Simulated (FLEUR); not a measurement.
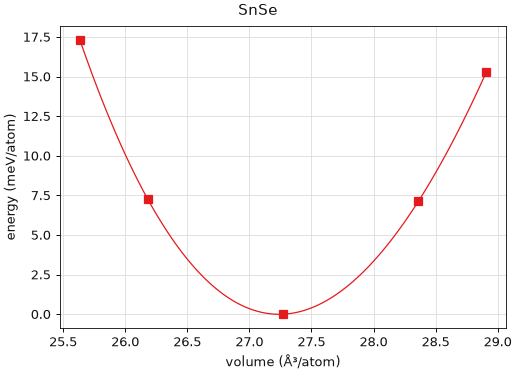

Plotted: energy against volume for SnSe, space group Fm-3m (No. 225).

The given structure:
```
CELL_PARAMETERS angstrom
0.00000 3.01000 3.01000
3.01000 0.00000 3.01000
3.01000 3.01000 0.00000
ATOMIC_POSITIONS crystal
Sn 0.00000 0.00000 0.00000
Se 0.50000 0.50000 0.50000
```

Method: all-electron LAPW DFT, no spin polarisation; energies at scaled volumes of the given cell, shape and fractions fixed, counted from the fit's minimum, third-order Birch-Murnaghan fit (FLEUR MaX-R8.1 (later development tree)). Level: r2SCAN.

k mesh 8×8×8; occupations Fermi–Dirac; smearing width 0.05 eV; potentials all electron; program settings basis FLAPW, kmax 4.1 1/bohr.

This calculation gives: equilibrium volume 27.24 Å³/atom and bulk modulus 53.0 GPa.

Now Sn is replaced by Mg on all its sites, which gives MgSe in the same structure. How do these quantities change?

The equilibrium volume falls from 27.24 to 20.49 Å³/atom (−25 %) and the bulk modulus rises from 53.0 to 66.2 GPa (+25 %).

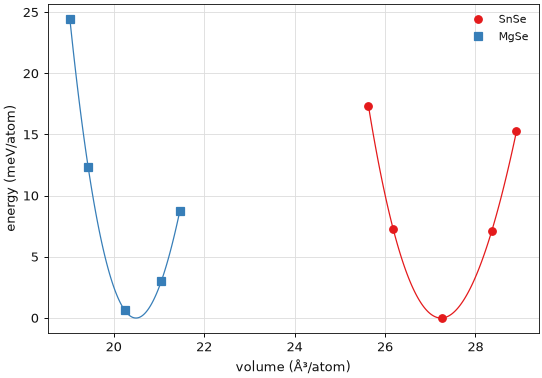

The two results together.

V0 and the bulk modulus come from third-order Birch–Murnaghan fits.
